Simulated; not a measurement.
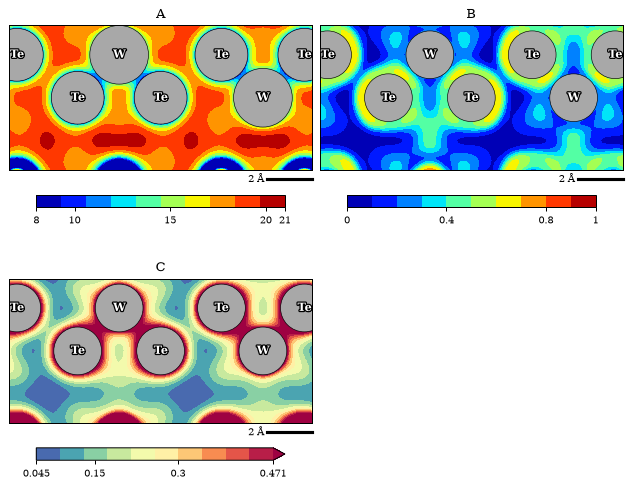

Te2W: 3 fields on the (110) plane of the conventional cell, with unlabelled colour scales. Grey discs cover the atomic cores.

Space group P6₃/mmc; a cell that goes back to a database of computed crystals (as listed there, or changed since), not necessarily the ambient phase; computed pressure about 15 GPa in this cell.

Computed with an electronic-structure code, DFT PBE+D3(BJ), scalar-relativistic, plane waves, PAW.

Which field does each panel show? The fields are: electron localisation function, electrostatic potential energy of an electron and valence pseudo-density.

Panel A: electrostatic potential energy of an electron (low next to the atoms, rising into the space between them). Panel B: electron localisation function. Panel C: valence pseudo-density. From the grid: Te–W (2.67 Å): the density is about 0.51 e/Å³ at the midpoint; the ELF is about 0.55 at the midpoint.

Time and hardware: the run behind this (6 atoms in its input) took 1.7 min on one thread of Intel Xeon Platinum 8488C (Sapphire Rapids), with a peak memory of 0.65 GiB. The host was shared, and the program was a development build.
